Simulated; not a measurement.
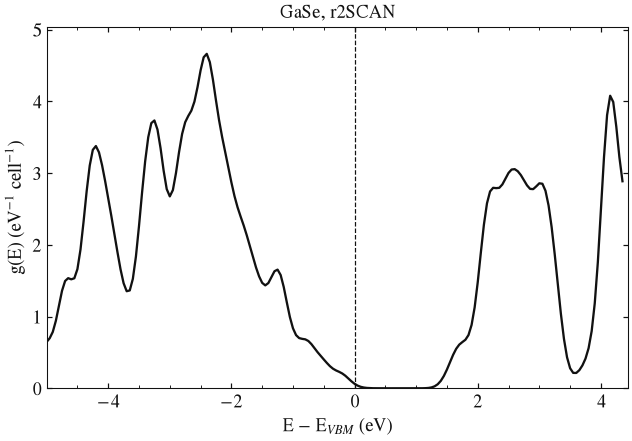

Density of states. Energies are counted from the top of the valence band. The curve is built from the levels of the k mesh with Gaussians 0.3 eV wide, which also blur the band edges.

System: GaSe, space group R3m (No. 160), 4 atoms in the cell.

Space group R3m:H (No. 160). a = 3.756 Å, b = 3.756 Å, c = 24.090 Å, α = 90.00°, β = 90.00°, γ = 120.00°
```csv
atom,site,symmetry,x,y,z
Ga,3a,3m,0.0000,0.0000,0.0507
Ga,3a,3m,0.6667,0.3333,0.2830
Se,3a,3m,0.6667,0.3333,0.0986
Se,3a,3m,0.3333,0.6667,0.2350
```

Method: DFT, r2SCAN, plane waves, PAW, no spin polarisation, 8×8×8 k mesh, 500 eV cutoff.

### Metal or insulator, going by the density of states?

There is a gap; over the k points computed it is 1.46 eV (direct among those points).

### Where is the tallest peak of the filled states in the window?

Within the window shown, the tallest peak of the filled states lies 2.4 eV under the valence-band top, at about 4.7 states per eV and cell.

The r2SCAN single point behind this (4 atoms in its input) took 12 s of wall time on 4 threads of Arm Neoverse V2. Command: `dft run input.yaml --threads 4 --pin off --max-ram 7372MiB --backend cpu --events-out ev --progress --plain --runs-dir out`. The host was shared with other jobs. The program was a development build.
